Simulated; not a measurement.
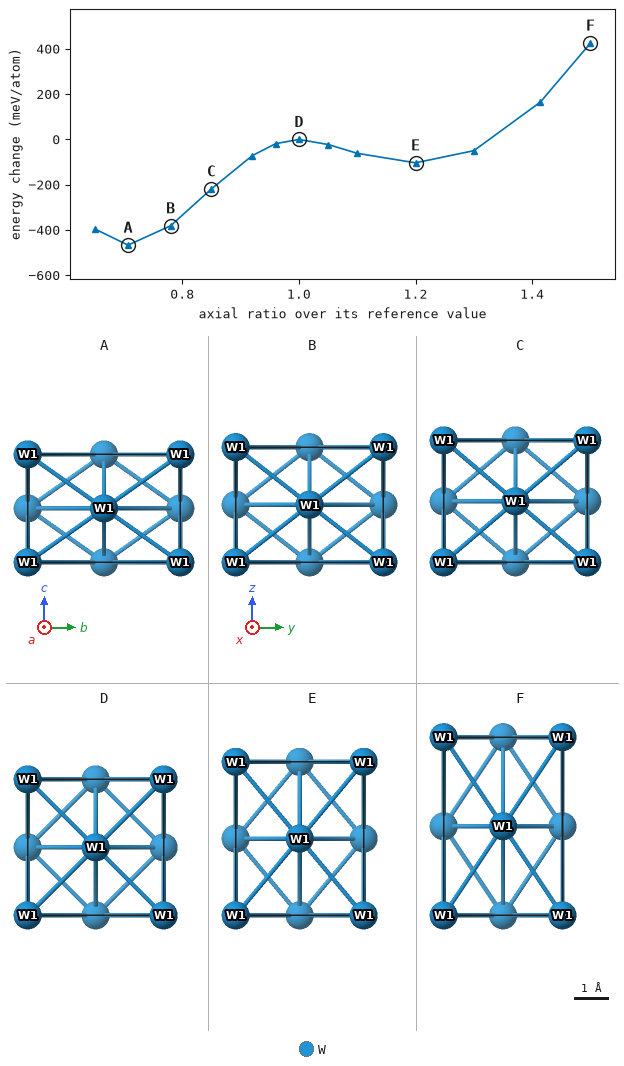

A scan of solid W (Fm-3m): the ratio of the cell's length along z to its lengths across, counted as 1 for the reference, is changed at fixed volume (a tetragonal or Bain path), with the atoms kept at their fractional coordinates. x, y and z are the Cartesian axes of the input. The lettered frames are marked on the plot. Style: ball-and-stick. Shown: the conventional cell (4 times the calculation's cell), along the a axis. Lengths and directions refer to the drawn axes.

Theory: DFT PBE, scalar-relativistic, plane waves, PAW. (plane-wave cutoff 420 eV; k-point mesh 22 × 22 × 22; occupations methfessel paxton; smearing width 0.2 eV; no spin polarisation). Energies (free energies at the smearing named) are counted from the cell as listed in its source, which wasn't relaxed.

Q: What does the scan show?

A: Of the computed points the lowest is at the relative ratio 0.707, −467 meV/atom. Further local minima among the points: 1.20 (−103 meV/atom). A local maximum lies at 1.00 (0 meV/atom). The unrelaxed reference is under a pressure of −4.9 GPa. The distortion takes the space group from Fm-3m to I4/mmm, except for Im-3m at 0.707. At the relative ratio 1.50 the cell of the drawing goes a 4.060 → 3.547 Å, b 4.060 → 3.547 Å, c 4.060 → 5.320 Å.

Run times: 13 of the runs behind this (PBE single point) took 2.1 to 6.1 s of wall time each (median 4.2 s), on one thread of Intel Xeon 6975P-C (Granite Rapids). Launch command: `dft run input.yaml --threads 1 --pin off --max-ram 2560MiB --backend cpu --events-out ev --progress --plain --runs-dir out`. The hosts were shared with other jobs. The program was a development build.
